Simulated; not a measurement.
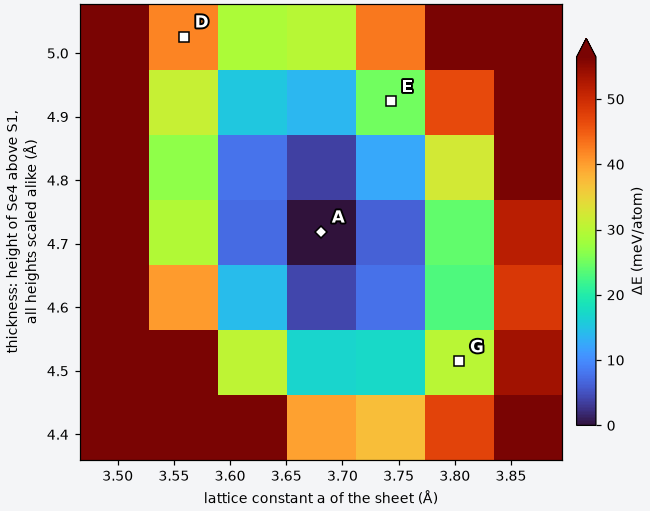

A two-dimensional sheet of Ga₂SeS (4 atoms in the cell). 
- The lattice constant and the thickness of a sheet are varied, nothing relaxed.
- First axis: lattice constant a of the sheet (both vectors scaled alike). Second axis: thickness: height of Se4 above S1, all heights scaled alike.
- Grid: 7 × 7 points.
- Points are written as (first, second).
- Energies: meV/atom, counted from the lowest grid point.
- Theory: DFT PBE+D3(BJ), scalar-relativistic, plane waves, PAW. Settings: cutoff 420 eV, k-mesh 9×9×1, gaussian smearing 0.02 eV, no spin polarisation.

Drawn: one coloured cell a grid point, one colour for all values above the top of the scale, lettered points.

Question: What kind of point is each of A, E, G: minimum, saddle, maximum or slope?

Answer: A: minimum; E: on a slope; G: on a slope. (In these two coordinates alone; a stationary point may lie a little off the grid point.)

Question: Rank the lettered points by energy, lowest first.

Answer: A (0 meV/atom), E (25 meV/atom), G (30 meV/atom), D (42 meV/atom).

Run time: the run behind this (4 atoms in its input) took 21 min (wall time) on one thread of Arm Neoverse N1. Launch command: `dft run input.yaml --threads 1 --pin off --max-ram 3072MiB --backend cpu --events-out ev --progress --plain --runs-dir out`. The host was shared, and the program was a development build.
